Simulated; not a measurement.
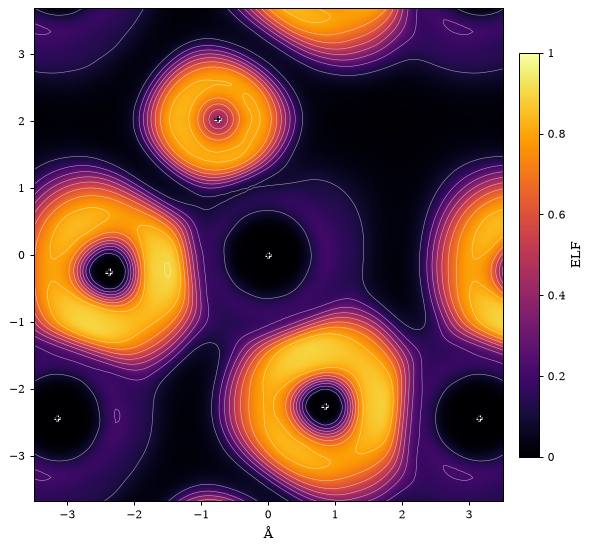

The electron localisation function on a plane through atoms (crosses mark nuclei in the plane).

Computed with DFT PBE, scalar-relativistic, plane waves, PAW.

Candidates:
A. Zn6S6F (cell charge −1, with a compensating background) (cell with a defect), a = 6.30 Å, b = 6.66 Å, c = 6.66 Å, α = 120.00°, β = 90.00°, γ = 90.00°. 
B. Ti3AlC, a = 4.18 Å, b = 4.18 Å, c = 4.18 Å, α = 90.00°, β = 90.00°, γ = 90.00°. Space group Pm-3m; a cell that goes back to a database of computed crystals (as listed there, or changed since), not necessarily the ambient phase; computed without spin polarisation.

Question: Which system is this?

Answer: Candidate A: Zn6S6F on the (001) plane of the calculation cell, which holds Zn, S and F. Zn–F (2.16 Å): the ELF peaks at about 0.80 in the valence shell of F, 0.6 Å from its nucleus, and drops to about 0.10 between the two atoms: no localised pair shows between them. Zn–S (2.32 Å): the ELF peaks at about 0.90 in the valence shell of S, 0.9 Å from its nucleus, and is about 0.55 at the midpoint.

Wall-clock times: PBE single point (5 atoms), 3.6 s on one thread of Intel Xeon Platinum 8488C (Sapphire Rapids); PBE relaxation (13 atoms), 22 s on 4 threads of Intel Xeon Platinum 8259CL (Skylake/Cascade Lake). The times give a sense of scale, and aren't a controlled comparison. The hosts were shared, and the program was a development build.
